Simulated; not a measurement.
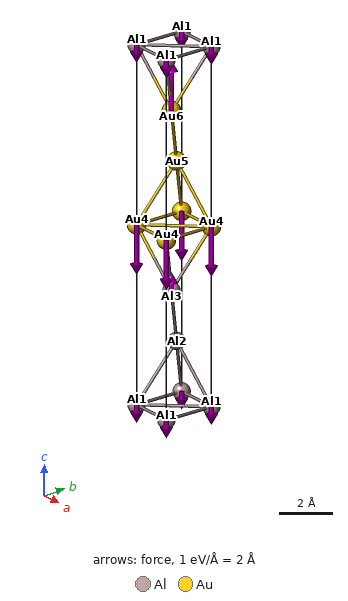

Starting geometry of crystalline AlAu (set up in P-3m1) with the computed forces as purple arrows. A ball-and-stick model of the cell of the calculation, seen slightly off an axis.

Case: superlattice of 3 and 3 planes along [1 1 1].

Level of theory: DFT PBE, scalar-relativistic, plane waves, PAW. Settings: plane-wave cutoff 420 eV; k-point mesh 12 × 12 × 4; occupations gaussian; smearing width 0.1 eV; no spin polarisation; cell and atoms relaxed; force threshold 0.01 eV/Å; at most 45 steps.

Q: Is this structure relaxed? If not, where do the atoms go?

A: It isn't relaxed: the largest force vector, on Au atoms, is 0.99 eV/Å. The atoms end up moving mostly along the starting forces (cosine between the two patterns 0.92). The largest moves relative to the cell, 0.21 Å, are those of Au4 and Au6. Au4 goes along −c. Largest moves by element: Au 0.21 Å, Al 0.01 Å. Cell: a = b 2.899 → 3.021 Å (+4.2 %), c 14.202 → 13.125 Å (−7.6 %). Volume +0.4 %. Near-neighbour distances that change, for instance: Al1–Au6 2.899 → 2.643 Å, Au4–Au4 2.899 → 3.021 Å, Al1–Al1 2.899 → 3.021 Å, Al1–Al2 2.899 → 2.789 Å. The space group stays P-3m1 (No. 164). After 7 accepted moves (9 points after the start) the energy has fallen by 66.2 meV per atom. The largest force component goes from 0.99 to 0.00042 eV/Å. Pressure: 0.88 GPa at the start and 0.00 GPa at the end. At 2 points the geometry stayed and the basis and grid were re-selected for the new cell (energy shift of 0.2 meV per atom at most each time). The run took 110 s on 2 threads of Intel(R) Xeon(R) Processor @ 2.70GHz, on a shared host, peak memory 0.57 GiB.
